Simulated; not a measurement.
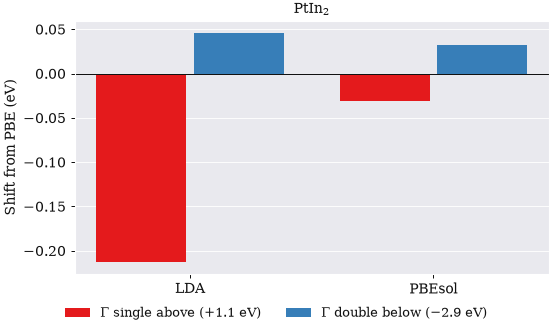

Levels near the Fermi level of fluorite-type PtIn2, space group Fm-3m, 3 atoms in the primitive cell (cubic a = 6.364 Å), a metal, by three methods on one cell, as shifts from PBE. Each level is counted from the Fermi level of its run and named by k point, degeneracy (spin aside) and side; the legend gives its PBE energy. The cell is at 6 GPa in PBE.

**Which method departs most from PBE, and how?**

LDA: it moves Γ single above by −0.21 eV and Γ double below by +0.05 eV. At these levels the other method stays within 0.03 eV of PBE.

| method | Γ single above (eV) | Γ double below (eV) |
| --- | --- | --- |
| LDA | 0.86 | −2.83 |
| PBE | 1.07 | −2.88 |
| PBEsol | 1.04 | −2.85 |

Settings. LDA: all-electron LAPW, 7×7×7 k mesh, Fermi-Dirac smearing of 0.05 eV. PBE: all-electron LAPW, 7×7×7 k mesh, Fermi-Dirac smearing of 0.05 eV. PBEsol: all-electron LAPW, 7×7×7 k mesh, Fermi-Dirac smearing of 0.05 eV. No run carries moments or holds spin-orbit coupling.

Spin-orbit coupling is left out, which matters for Pt and In. The Fermi levels are those of this mesh and smearing.

Wall time of the runs with 3 atoms in the input: LDA single point, 8.2 s on 2 threads of Arm Neoverse V2; PBEsol single point, 8.3 s on 2 threads of Arm Neoverse V2; PBE single point, 24 s on 2 threads of AMD EPYC 7R43 (Zen 3). Each time covers all that its run computed. The hosts were shared, so the times are rough. The program was a development build.
